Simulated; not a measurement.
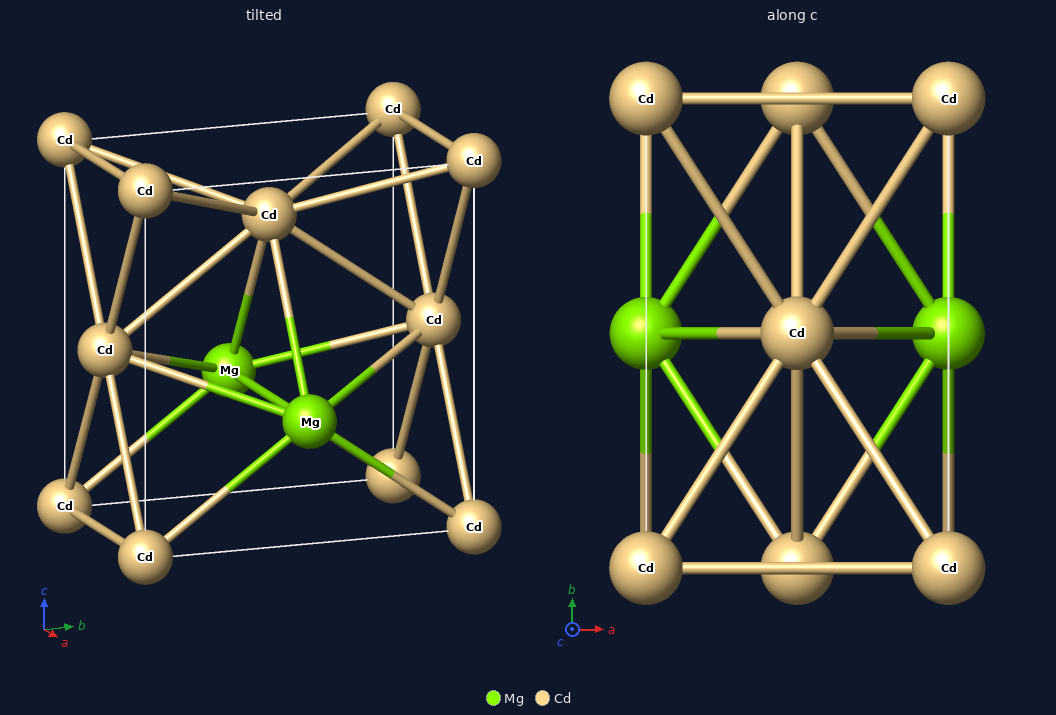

This ball-and-stick model is shown slightly off an axis and along the c axis. The wireframe shows the conventional unit cell. Cell: a = 3.20 Å, b = 4.97 Å, c = 5.34 Å, α = 90.00°, β = 90.00°, γ = 90.00°.

The structure comes from a structure listed in the Materials Project. Earlier steps of the study may have refined or changed the cell and positions. It was run through an electronic-structure code as a DFT input.

> What structure is drawn here?

The structure is one of MgCd3. It belongs to space group Pmm2 (No. 25) and has a primitive orthorhombic lattice. Counting shared atoms by their share gives 1 Mg, 3 Cd, or 4 atoms. Each Mg is bonded to ten Cd and two Mg in an anticuboctahedral arrangement (about 3.0 to 3.1 Å to Cd, 3.2 Å to Mg). Cd takes three kinds of site: 1a with ten Cd and two Mg in an anticuboctahedral arrangement (about 3.1 to 3.2 Å to Cd, 3.0 Å to Mg); 1c with eight Cd and four Mg in an anticuboctahedral arrangement (about 3.0 to 3.2 Å to Cd, 3.1 Å to Mg); 1d with eight Cd and four Mg in an anticuboctahedral arrangement (about 3.0 to 3.2 Å to Cd, 3.1 Å to Mg). The bonds build a three-dimensional framework.

The numbers come from DFT r2SCAN, scalar-relativistic, plane waves, PAW, using a basis cut at 500 eV, a 14×8×8 sampling of the Brillouin zone, Gaussian smearing of 0.1 eV, no spin polarisation.

> Is it conducting or gapped at this level?

No gap: in this calculation bands cross the Fermi level.

> How are the electrons shared out in a Bader analysis?

Mg +1.47 e; Cd -0.65 to -0.24 e.

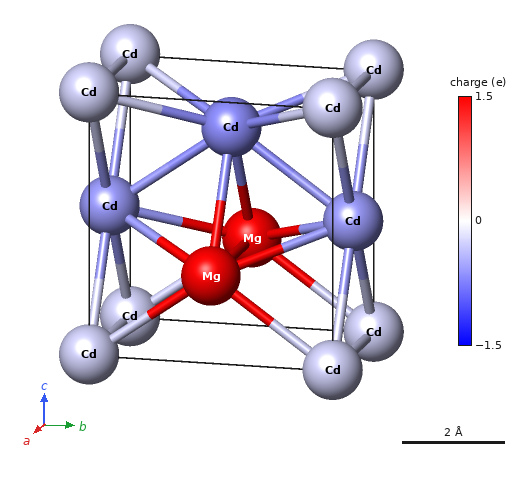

The atoms coloured by those charges. The run's cell of 4 atoms is drawn.

> Is the structure relaxed at this level of theory?

Yes. All forces vanish to within 0.01 eV/Å. The pressure is 0.0 GPa, close to zero.

Cost: the r2SCAN single point behind this (4 atoms in its input) took 8.6 min on one thread (processor not recorded). The program was a development build.
